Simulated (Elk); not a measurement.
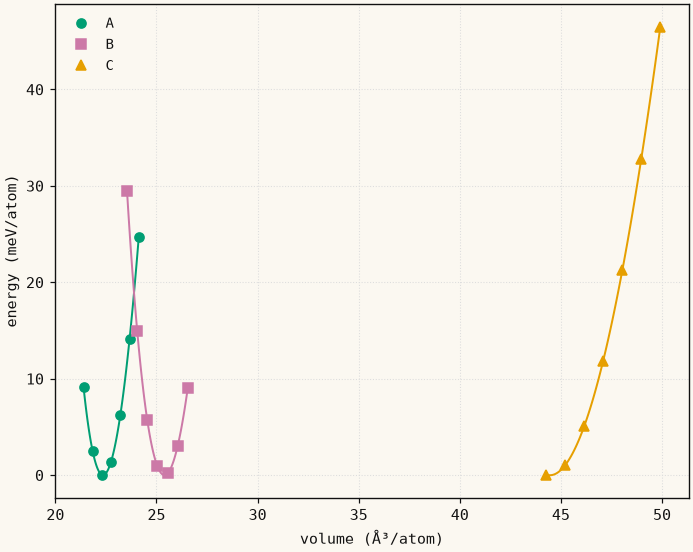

Plotted: energy against volume, with one curve for each compound, for HgS, SnTe and ZnSe (all in space group F-43m (No. 216)). The labels are replaced by letters.

Method: all-electron LAPW DFT, no spin polarisation; energies at scaled volumes of the given cell, shape and fractions fixed, counted from the fit's minimum, third-order Birch-Murnaghan fit (Elk 11.2.3 (patched build)). Level: PBEsol.

occupations Fermi–Dirac; smearing width 0.05 eV; potentials APW+lo converged.

Question: Which letter stands for which compound?

Answer: A: ZnSe; B: HgS; C: SnTe.

Limits of the calculation: spin-orbit coupling left out, heavy elements (HgS).

Timing: 3 timed runs behind this (PBEsol equation of state; inputs of 2 atoms) took 10 to 18 min of wall time each, on 2 to 4 threads of Arm Neoverse V2. The hosts were shared, so the times are rough.
